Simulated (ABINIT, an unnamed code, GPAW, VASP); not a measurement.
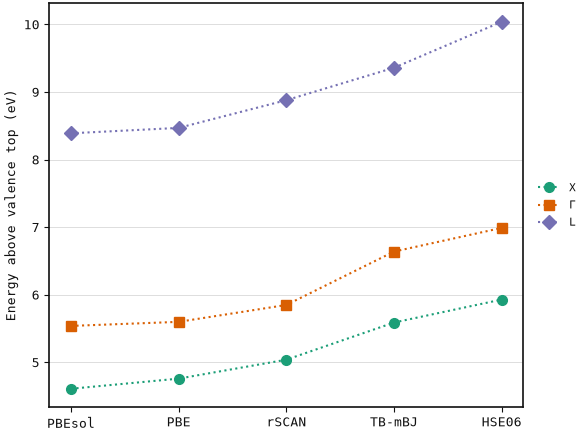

Lowest conduction level at each named k point, counted from the valence-band top at Γ, by several methods on one cell of diamond-type C, space group Fd-3m, 2 atoms in the primitive cell; cubic a = 3.567 Å. All runs are without spin-orbit coupling and carry no moments. The smallest gap lies off these points.

```csv
method,program,X (eV),Γ (eV),L (eV)
PBEsol,unnamed code (PAW made for the crystal),4.61,5.54,8.39
PBE,GPAW,4.76,5.60,8.47
rSCAN,GPAW,5.04,5.85,8.88
TB-mBJ,GPAW,5.59,6.64,9.36
HSE06,VASP,5.93,6.99,10.04
```

**What does PBE0 give? It was run as: PBE0, SG15 NC PBE v1.2, 8×8×8 k mesh, 816 eV cutoff, fixed occupations (ABINIT 10.8.3 (patched build)).**

PBE0 keeps the long-range exact exchange that HSE06 screens off, so it lies above HSE06, here by 0.77 eV at X. PBE0 gives 6.70 eV at X, 7.71 eV at Γ and 10.79 eV at L, which is +1.94 eV from PBE at X.

**How do the methods rank at X?**

From low to high: PBEsol 4.61, PBE 4.76, rSCAN 5.04, TB-mBJ 5.59, HSE06 5.93, PBE0 6.70 eV.

**Do the methods agree on which of these conduction levels is lowest?**

Yes: all put it at X.

Settings. PBEsol: PAW data sets made for the crystal, 10×10×10 k mesh, Fermi-Dirac smearing of 0.05 eV (unnamed code). PBE: GPAW PAW data sets (gpaw-data 1.2.1), 10×10×10 k mesh, 650 eV cutoff, Fermi-Dirac smearing of 0.05 eV (GPAW 26.7.0). rSCAN: GPAW PAW data sets (gpaw-data 1.2.1), 10×10×10 k mesh, 800 eV cutoff, Fermi-Dirac smearing of 0.05 eV (GPAW 26.7.0). TB-mBJ: GPAW PAW data sets for LDA (gpaw-data 1.2.1), 14×14×14 k mesh, 800 eV cutoff, Fermi-Dirac smearing of 0.05 eV (GPAW). HSE06: VASP PAW PBE potentials, release 64 (C), 8×8×8 k mesh, 600 eV cutoff, Gaussian smearing of 0.01 eV (VASP).

These are six of the 53 methods that were run on this cell. Runs that lie over 0.07 eV from the median of the programs for their method weren't drawn. The runs come from different programs and meshes, which adds differences of its own. At ambient pressure diamond is metastable; the stable form of carbon is graphite. LDA, GGA and most meta-GGA functionals understate gaps. rSCAN, TB-mBJ and HSE06: the PAW data sets were made with another functional. TB-mBJ: this is a model potential built to give gaps, with no total energy. PBE0: the potentials were made for another functional. Over all k points computed the smallest gap is 4.04 eV in PBEsol (mesh alone), 4.17 eV in PBE (mesh alone), 4.36 eV in rSCAN, 4.95 eV in TB-mBJ (mesh alone), 5.30 eV in HSE06 (mesh alone) and 6.06 eV in PBE0 (mesh alone).

Wall-clock with 2 atoms in the input: PBEsol single point in the unnamed code, 7.6 s on 2 threads. The hosts were shared, and the unnamed code was a development build.
